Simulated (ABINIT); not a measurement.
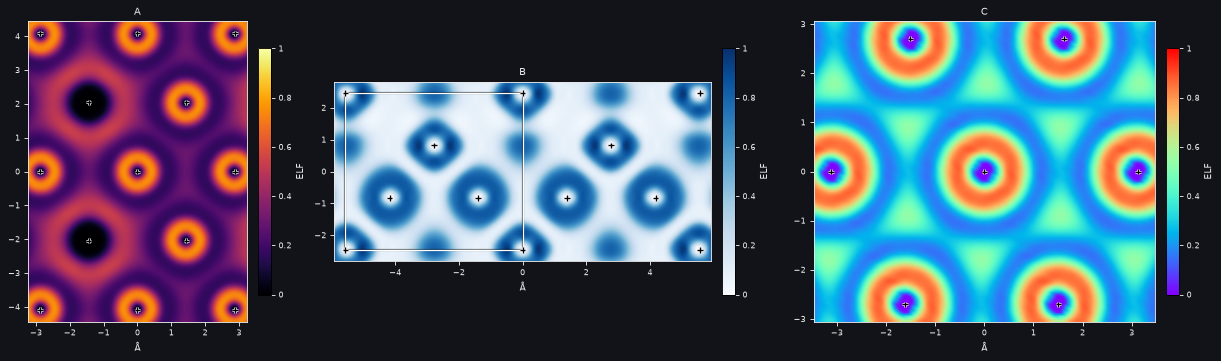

The ELF of 3 systems, each on a plane through atoms (crosses mark nuclei in the plane).

Theory: ABINIT 10.8.3, Kohn-Sham DFT of a periodic cell, PBEsol, PseudoDojo NC SR PBEsol v0.4.1 standard.

System 1: Hf, the (11̄0) plane of the standardised cell. Space group P-1.

```yaml
crystal:
  lattice:
    - [4.33477, 2.17325, 2.16064]
    - [-0.00925, -2.25860, 2.26448]
    - [0.04347, -2.20748, -2.21336]
  atoms:
    - { symbol: Hf, position: [0.00000, 0.50000, 0.50000] }
    - { symbol: Hf, position: [0.50000, 0.00000, 0.50000] }
```

System 2: AlCu₃, the (011) plane of the conventional cell. Space group Fm-3m; a cell that goes back to a database of computed crystals (as listed there, or changed since), not necessarily the ambient phase.

System 3: TiO, the (110) plane of the conventional cell. Space group P6₃/mmc; a cell that goes back to a database of computed crystals (as listed there, or changed since), not necessarily the ambient phase; computed pressure about −10 GPa in this cell.

Which map belongs to which system?

Panel A is system 2, AlCu₃: the plane holds Cu and Al. Cu–Cu (2.50 Å): the ELF is about 0.25 at the midpoint: no shared electron pair shows on this line. Panel B is system 3, TiO: the plane holds Ti and O. Ti–O (2.16 Å): the ELF is about 0.10 at the midpoint (no shared electron pair shows on this line). Panel C is system 1, Hf: the plane holds Hf. Hf–Hf (3.09 Å): the ELF is about 0.25 at the midpoint; no shared electron pair shows on this line.

Wall time of the runs: PBEsol single point, 1.8 min on one thread; PBEsol band structure (2 runs, 4 atoms), 1.7 to 15 min each on 1 to 4 threads or MPI ranks. They ran on Arm Neoverse V2. Launch command of the longest: `abinit run.abi > log 2>&1`. The times give a sense of scale, and aren't a controlled comparison. The hosts were shared with other jobs.
